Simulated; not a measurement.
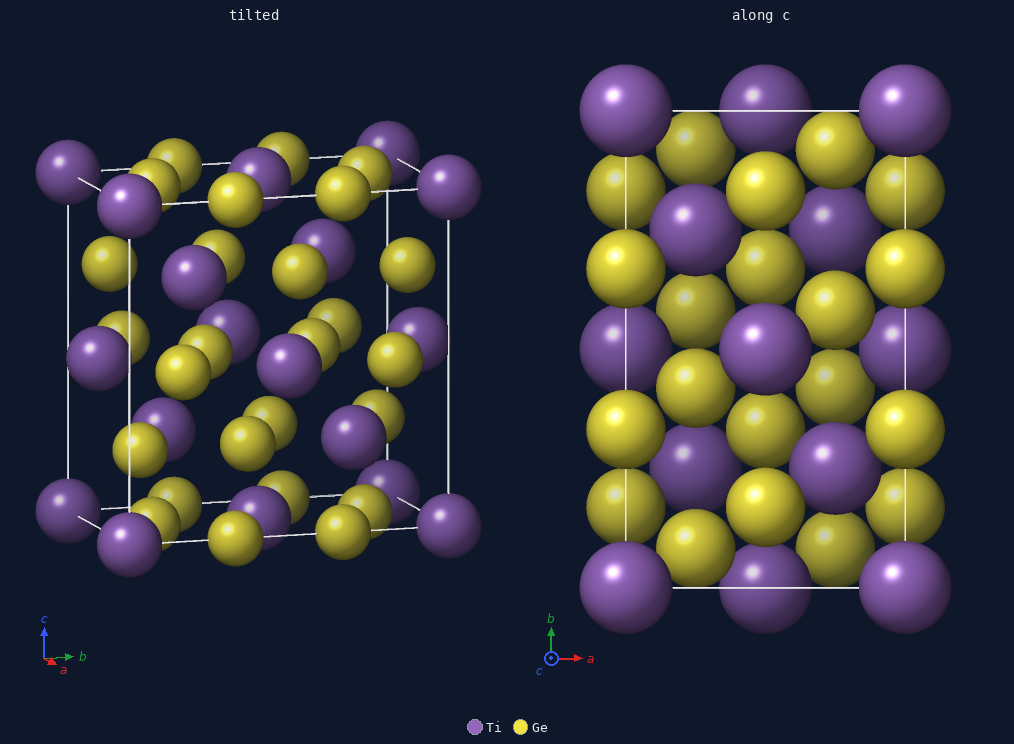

The figure gives a spheres-only picture of the atoms, viewed slightly off an axis and along the c axis. The frame is the conventional unit cell; atoms at its boundary are shown with their periodic copies. Cell: a = 4.99 Å, b = 8.53 Å, c = 8.73 Å, α = 90.00°, β = 90.00°, γ = 90.00°.

Provenance: a structure as deposited in the Crystallography Open Database. Earlier steps of the study may have refined or changed the cell and positions. It was run through an electronic-structure code as a DFT input.

Question: Describe the crystal.

Answer: Composition: TiGe2. It is face-centred orthorhombic, space group Fddd (No. 70). Content of the cell: 8 Ti, 16 Ge (Z = 8). The coordination shell of Ti holds ten Ge at about 2.6 to 2.9 Å. Some metal-metal contacts may not be counted.

The calculation used an electronic-structure code, DFT PBEsol, scalar-relativistic, plane waves, PAW, with 420 eV cutoff, k-points about 0.16 Å⁻¹ apart, Gaussian smearing of 0.1 eV, no spin polarisation.

Question: Is the electronic structure metallic or gapped?

Answer: No gap: in this calculation bands cross the Fermi level.

Question: What does a Bader analysis give?

Answer: Ti +1.12 e; Ge -0.56 e.

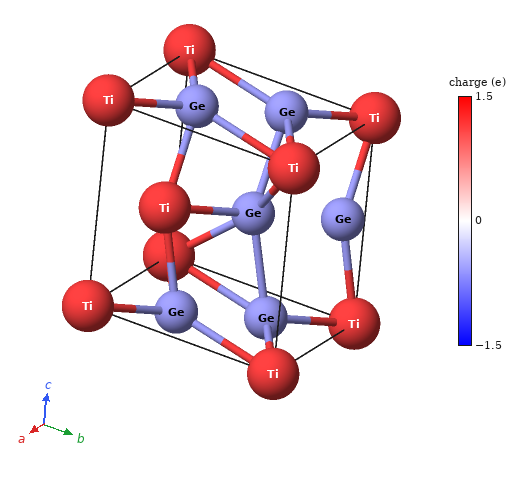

The atoms coloured by those charges. The run's cell of 6 atoms is drawn in a reduced setting, so axes and origin can differ from the first picture.

Question: Is the structure in equilibrium?

Answer: Yes. All forces vanish to within 0.01 eV/Å. The pressure is 0.0 GPa, close to zero.

The PBEsol single point behind this (6 atoms in its input) took 8.8 min (wall time) on one thread of Intel Xeon at 2.5 GHz (Skylake/Cascade Lake), with a peak memory of 1.6 GiB. The command was `dft run input.yaml --threads 1 --pin off --max-ram 2560MiB --backend cpu --events-out ev --progress --plain --runs-dir out`. The host was shared, and the program was a development build.
